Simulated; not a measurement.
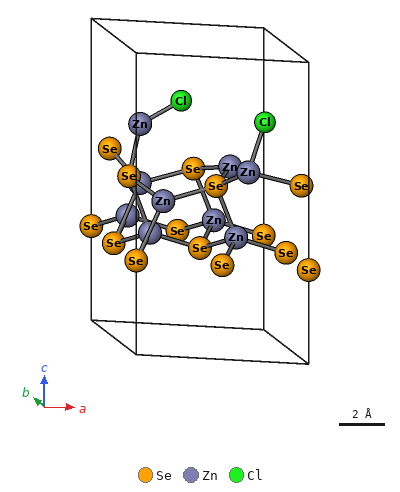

**Figure 1.** The structure (ball-and-stick view of the cell of the calculation, with the vacuum cut short, seen slightly off an axis). An atom can appear more than once, as a periodic image.

Zn$_{9}$Se$_{8}$Cl$_{2}$: single-point calculation (part 1 of 2)

- system: Zn$_{9}$Se$_{8}$Cl$_{2}$ (slab, 19 atoms in the cell)
- method: DFT PBE+D3(BJ), scalar-relativistic, plane waves, PAW, no spin polarisation

The structure derives from an entry of the Crystallography Open Database. It belongs to a series of runs on one base structure; here: the whole at its places in the relaxed adsorbed structure.

**Input**
```yaml
crystal:
  lattice:
    - [7.9972834977, 0.0, 0.0]
    - [-3.9986417489, 6.9258506703, 0.0]
    - [0.0, 0.0, 22.0810966454]
  atoms:
    - { symbol: Se, position: [0.5, 0.0, 0.3623008462] }
    - { symbol: Se, position: [0.5, 0.5, 0.3623008462] }
    - { symbol: Se, position: [0.0, 0.0, 0.3623008462] }
    - { symbol: Se, position: [0.0, 0.5, 0.3623008462] }
    - { symbol: Zn, position: [0.1666666667, 0.8333333333, 0.3992654654] }
    - { symbol: Zn, position: [0.1666666667, 0.3333333333, 0.3992654654] }
    - { symbol: Zn, position: [0.6666666667, 0.8333333333, 0.3992654654] }
    - { symbol: Zn, position: [0.6666666667, 0.3333333333, 0.3992654654] }
    - { symbol: Se, position: [0.5322346216, 0.7690074177, 0.5078935033] }
    - { symbol: Se, position: [0.5323719773, 0.2631553659, 0.5078780296] }
    - { symbol: Se, position: [0.0477501194, 0.7738886138, 0.53954453] }
    - { symbol: Se, position: [0.027194455, 0.2635971247, 0.5182584424] }
    - { symbol: Zn, position: [0.1766640396, 0.6001434473, 0.4830572149] }
    - { symbol: Zn, position: [0.1766298948, 0.0764459678, 0.4829500974] }
    - { symbol: Zn, position: [0.7012207472, 0.6005795153, 0.5274567906] }
    - { symbol: Zn, position: [0.6728981723, 0.0863472206, 0.5514852313] }
    - { symbol: Zn, position: [0.1012354739, 0.3003096631, 0.6252027005] }
    - { symbol: Cl, position: [-0.2163733403, 0.1418485375, 0.653185419] }
    - { symbol: Cl, position: [0.3743526631, 0.4367038875, 0.6686908414] }
basis:
  ecutwfc: 420
kpoints:
  mp_grid: { grid: [2, 2, 1] }
hamiltonian:
  xc: pbe
  dispersion: d3bj
scf:
  occupations: { method: gaussian, width: 0.05 }
output:
  forces: true
  eigenvalues: true
  write_density: true
  volumetric_format: npy
efield:
  axis: 3
  dipole_correction: true
  ramp_width: 0.04
```

Run on 4 threads of Intel Xeon (Sapphire Rapids), 32 GiB of memory available, shared host.

Command:
```bash
dft run input.yaml --threads 4 --pin off --max-ram 10240MiB --backend cpu --events-out ev --progress --plain --runs-dir out
```

**Log**
```
Engine: dft, x86_64-unknown-linux-gnu
Pseudopotentials: kind: paw
Pseudopotential: Se, paw, valence charge 16, recommended cutoff 420 eV (normal), Se.paw
Pseudopotential: Zn, paw, valence charge 12, recommended cutoff 420 eV (normal), Zn.paw
Pseudopotential: Cl, paw, valence charge 7, recommended cutoff 420 eV (normal), Cl.paw
Functional definition: PBE
  parameter kappa = 0.804
  parameter beta = 0.06672455060314922
  exchange = pbe_x(kappa = kappa, mu = beta*pi^2/3)
  correlation = pbe_c(beta = beta)
Crystal: 19 atoms, lattice volume = 1223.028 Å³
Basis set: ecut = 420 eV, 23971 PW (Γ), exchange–correlation on 108×108×300 points (8 copies of the dense FFT grid, shifted against one another)
Bands: 150, of which v1, the nominal top of the filled ones, is band 125 counted from 1 (124 counted from 0)
Symmetry: 1 space group operations
Space group: P1 (ITA 1), of the structure as read, at distance tolerance 1.1e-4 Å
k-points: 4
Non-local potential: Se, projectors of the file, l = 0: 2, l = 1: 2, l = 2: 3, l = 3: 1
Non-local potential: Zn, projectors of the file, l = 0: 2, l = 1: 2, l = 2: 3, l = 3: 1
Non-local potential: Cl, projectors of the file, l = 0: 2, l = 1: 2, l = 2: 2
PAW form: soft (Blöchl's): semilocal exchange-correlation on the pseudo side does not see the compensation charge
PAW one-centre angular grid: Se, 590 points (default); XC on 64 Gauss nodes
PAW one-centre angular grid: Zn, 590 points (default); XC on 64 Gauss nodes
PAW one-centre angular grid: Cl, 110 points (default); XC on 64 Gauss nodes
Initial density: superposition of atomic densities (neutral atoms: chi_scale 0, normalization atom), corrected by the library's trained network
Initial wavefunctions: pseudopotential atomic-orbital guess
Functional: x = pbe(κ = 0.804, μ = 0.2195149727645171), c = pbe(β = 0.06672455060314922)
SCF iter   1: F=—  HF=-75797.788095 eV  |F-HF|=—  |Δ(HF+E_count)|=         —  Δρ=1.05e-3  dr2=4.09e-2  ethr=1.77e-3  p=0.089 e·Å  D=1.32e-2 V/Å  ΔV_dip=-0.29 eV  dr2_dipole=2.96e-4  V_vac-E_F(+/−)=5.07/5.37 eV  ⟨swp⟩=9.0  Hψ=2796  notcnv=0  defer=45
efield: sawtooth ramp at fractional position 0.9955 (placed from the atoms, in the widest stretch of the axis that holds none; the zero of the levels goes with the place), width 0.0400; the density the first Hamiltonian is built on has a dipole p = 0.089 e·Å; the dipole correction subtracts the counter field D = 1.32e-2 V/Å, which shifts the + side's vacuum level by -0.29 eV against the − side's; the planar-averaged density in the ramp window peaks in size at 1.2e-5 e/Å³
preconditioner: auto → Resta (q_TF=auto, 2.094 Å⁻¹)  ε∞=2.7  [insulator: Δε(μ)=0.973 eV  Ē_g=10.580 eV  σ=0.050 eV  W_gap=1.00  n_scr=188 (ndim 8)  ℏωp=13.8 eV  f_vac=0.627  D(μ)=0.00/eV (n_scr^D=0)  ε∞_Penn≈2.7  vacuum switching on, ρ_ref=8.1e-3 e/Å³]
SCF iter   2: F=—  HF=-75797.785549 eV  |F-HF|=—  |Δ(HF+E_count)|=   2.55e-3  Δρ=6.47e-4  dr2=1.27e-2  ethr=1.64e-5  p=0.094 e·Å  D=1.40e-2 V/Å  ΔV_dip=-0.31 eV  dr2_dipole=2.37e-3  V_vac-E_F(+/−)=5.11/5.42 eV  ⟨swp⟩=2.0  Hψ=1031  notcnv=0  defer=70
SCF iter   3: F=—  HF=-75797.784308 eV  |F-HF|=—  |Δ(HF+E_count)|=   1.24e-3  Δρ=3.36e-4  dr2=4.32e-3  ethr=5.08e-6  p=0.057 e·Å  D=8.48e-3 V/Å  ΔV_dip=-0.19 eV  dr2_dipole=7.13e-4  V_vac-E_F(+/−)=5.21/5.39 eV  ⟨swp⟩=2.0  Hψ=837  notcnv=0  defer=70
SCF iter   4: F=—  HF=-75797.784203 eV  |F-HF|=—  |Δ(HF+E_count)|=   1.05e-4  Δρ=1.23e-4  dr2=2.56e-4  ethr=1.73e-6  p=0.066 e·Å  D=9.83e-3 V/Å  ΔV_dip=-0.22 eV  dr2_dipole=4.66e-6  V_vac-E_F(+/−)=5.20/5.42 eV  ⟨swp⟩=2.0  Hψ=634  notcnv=0  defer=70
SCF iter   5: F=—  HF=-75797.784322 eV  |F-HF|=—  |Δ(HF+E_count)|=   1.19e-4  Δρ=5.18e-5  dr2=4.76e-5  ethr=1.03e-7  p=0.064 e·Å  D=9.41e-3 V/Å  ΔV_dip=-0.21 eV  dr2_dipole=4.40e-6  V_vac-E_F(+/−)=5.21/5.42 eV  ⟨swp⟩=2.0  Hψ=859  notcnv=0  defer=70
SCF iter   6: F=—  HF=-75797.784561 eV  |F-HF|=—  |Δ(HF+E_count)|=   2.39e-4  Δρ=2.32e-5  dr2=8.00e-6  ethr=1.90e-8  p=0.065 e·Å  D=9.58e-3 V/Å  ΔV_dip=-0.21 eV  dr2_dipole=8.57e-7  V_vac-E_F(+/−)=5.21/5.42 eV  ⟨swp⟩=2.0  Hψ=1079  notcnv=0  defer=81
SCF iter   7: F=—  HF=-75797.784564 eV  |F-HF|=—  |Δ(HF+E_count)|=   2.48e-6  Δρ=1.19e-5  dr2=1.62e-6  ethr=3.20e-9  p=0.064 e·Å  D=9.54e-3 V/Å  ΔV_dip=-0.21 eV  dr2_dipole=4.45e-8  V_vac-E_F(+/−)=5.21/5.42 eV  ⟨swp⟩=2.0  Hψ=840  notcnv=0  defer=81
SCF iter   8: F=—  HF=-75797.784565 eV  |F-HF|=—  |Δ(HF+E_count)|=   7.44e-7  Δρ=3.41e-6  dr2=1.40e-7  ethr=6.48e-10  p=0.064 e·Å  D=9.53e-3 V/Å  ΔV_dip=-0.21 eV  dr2_dipole=1.63e-9  V_vac-E_F(+/−)=5.21/5.42 eV  ⟨swp⟩=2.0  Hψ=816  notcnv=0  defer=81
SCF iter   9: F=-75797.784565 eV  HF=-75797.784565 eV  |F-HF|=5.90e-8  |Δ(HF+E_count)|=   2.84e-7  Δρ=1.17e-6  dr2=1.78e-8  ethr=4.00e-11  p=0.064 e·Å  D=9.53e-3 V/Å  ΔV_dip=-0.21 eV  dr2_dipole=2.02e-10  V_vac-E_F(+/−)=5.21/5.42 eV  ⟨swp⟩=18.0  Hψ=3358  notcnv=0
SCF 1 converged in 9 iterations: F = -75797.784565 eV  dr2 = 1.78e-8
  greatest PAW one-centre occupation: 1.000 electrons in one spin orbital (limit 2), on the Se atom at site 11 (counted from 0), in its partial waves of l = 2
```

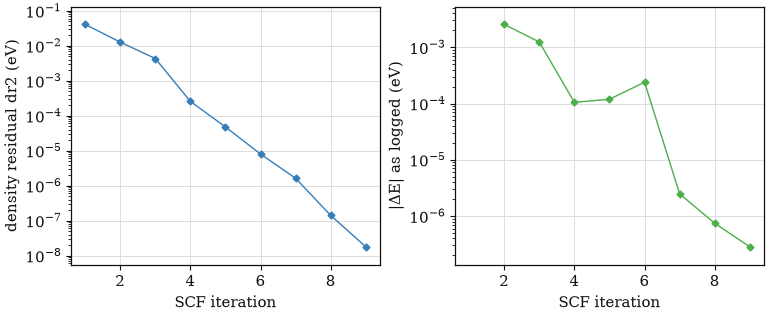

**Figure 2.** Convergence of the self-consistent field: density residual dr2 and size of the energy change against the SCF iteration. The residual falls at every step.

```
SCF converged after 9 iterations
Free energy (F): -75797.784565 eV
Harris-Foulkes:  -75797.784565 eV  (|F-HF|=5.90e-8)
Internal energy: -75797.784565 eV  (E = F + TS)
E sigma→0 (E₀):  -75797.784565 eV
Fermi energy:    -0.899093 eV
Dipole field:    D = 0.009536 V/Å  (p = 0.064450 e·Å, saw-weighted, corrected)
Work function:   Φ+ = 5.2125 eV   Φ− = 5.4230 eV
Levels:          The Fermi level and band energies are counted from a zero that moves with the ramp; work functions are not
--- Per-component energies (eV) ---
  E_band       = -5140.281822
  E_kinetic    = 2444.185699
  E_local      = -214286.674617  (includes V_loc(G=0)·N_el)
  E_nonlocal   = 819.703253
  E_hartree    = 104593.621103
  E_xc         = -2276.869377
  E_vxc        = -1489.017388  (∫ρ·V_xc dr)
  E_paw        = -33062.318039  (= ΣΔE_a)
  E_vpaw       = -1818.247389  (= ΣTr[D̂ρ^β])
  E_aug_tail   = -0.007697  (compensation charges beyond the density's cutoff)
  E_efield     = 0.000307  (sawtooth field / dipole correction)
  E_vefield    = 2.537766  (∫n·V_field dr)
  E_ewald      = 65974.843340
  E_disp       = -4.268537  (pairwise vdW)
  E_smearing   = -0.000000  (= −TS)
  E_closure    = 0.000000  (closes the sum)
  Σ components = -75797.784565   (vs F -75797.784565, Δ=0.00e0)
--- Forces (eV/Å), atoms counted from 1 ---
  atom   1  Se    -0.19572642    -0.11358325     0.00648094
  atom   2  Se    -0.15780367    -0.09134433     0.14026879
  atom   3  Se     0.22502860     0.01494867     0.83981669
  atom   4  Se     0.12584897     0.18735308     0.84012755
  atom   5  Zn     0.31272481     0.17619501    -0.86291529
  atom   6  Zn     0.38797401     0.22630272    -0.77190710
  atom   7  Zn    -0.39516648    -0.11955024    -0.09388025
  atom   8  Zn    -0.29930488    -0.28152629    -0.09388899
  atom   9  Se     0.00633997    -0.00175318    -0.00525769
  atom  10  Se    -0.00512110     0.00490225    -0.00578505
  atom  11  Se    -0.01322848    -0.00492050    -0.00148826
  atom  12  Se     0.00968427     0.00050020    -0.00297786
  atom  13  Zn     0.00400641    -0.00528395    -0.00411155
  atom  14  Zn    -0.00192885     0.01010934     0.00081141
  atom  15  Zn    -0.00198007    -0.00358257     0.00406566
  atom  16  Zn     0.00145570     0.00299302    -0.01060978
  atom  17  Zn     0.01371793     0.00950350     0.00696496
  atom  18  Cl    -0.00045996    -0.00161114     0.00646503
  atom  19  Cl    -0.01605065    -0.00964651     0.00783100
  max |Σ_I F_I| component: 1.02e-5 eV/Å
--- Band table (eV) ---
  k-point 0: bands = ["-49.1190", "-49.1144", "-49.0932", "-49.0628", "-49.0612", "-48.8317", "-48.8299", "-48.8048", "-48.7710", "-48.7699", "-48.7310", "-48.7291", "-48.7286", "-48.7268", "-48.6796", "-48.6777", "-48.6691", "-48.6673", "-48.6592", "-48.6574", "-48.4543", "-48.4521", "-48.4468", "-48.4447", "-48.4210", "-48.4189", "-48.3731", "-48.3711", "-48.3710", "-48.3690", "-47.6097", "-47.6018", "-47.5838", "-47.5742", "-47.5689", "-47.5370", "-47.5369", "-47.5308", "-47.4982", "-47.4911", "-16.9703", "-15.9787", "-14.9766", "-14.4504", "-14.1508", "-14.1475", "-14.0464", "-13.6944", "-13.0581", "-12.8844", "-8.9054", "-8.8294", "-8.7412", "-8.6699", "-8.6645", "-8.6421", "-8.6252", "-8.5992", "-8.5642", "-8.5584", "-8.5369", "-8.5253", "-8.4726", "-8.4415", "-8.4281", "-8.3980", "-8.3899", "-8.3427", "-8.3281", "-8.3024", "-8.2653", "-8.2499", "-8.2361", "-8.2162", "-8.1999", "-8.1784", "-8.1018", "-8.0963", "-8.0853", "-8.0194", "-7.9905", "-7.9586", "-7.9296", "-7.9256", "-7.9089", "-7.5280", "-7.5116", "-7.5066", "-7.4654", "-7.4568", "-7.4294", "-7.3983", "-7.3294", "-7.3047", "-7.2558", "-7.1864", "-6.7497", "-6.7171", "-6.5370", "-6.1382", "-5.9497", "-5.8247", "-5.4936", "-5.0326", "-4.8442", "-4.5927", "-4.1275", "-3.9517", "-3.9371", "-3.6840", "-3.6656", "-3.6085", "-3.5086", "-3.3407", "-2.9610", "-2.7874", "-2.6923", "-2.6418", "-2.5780", "-2.5225", "-2.5046", "-2.1446", "-1.9549", "-1.4755", "-1.3622", "-0.4360", "0.2760", "0.5306", "0.7168", "0.9716", "1.2529", "1.5610", "1.7711", "1.9227", "2.0414", "2.2929", "2.3434", "3.1745", "3.3909", "3.4886", "3.5020", "3.9325", "4.0680", "4.1082", "4.3897", "4.5031", "4.8194", "4.9660", "5.0983", "5.2107"]
```

Cost: the PBE+D3(BJ) single point behind this (19 atoms in its input) took 15 s on 4 threads of Intel Xeon Platinum 8488C (Sapphire Rapids). The machine was shared, and the program was a development build.
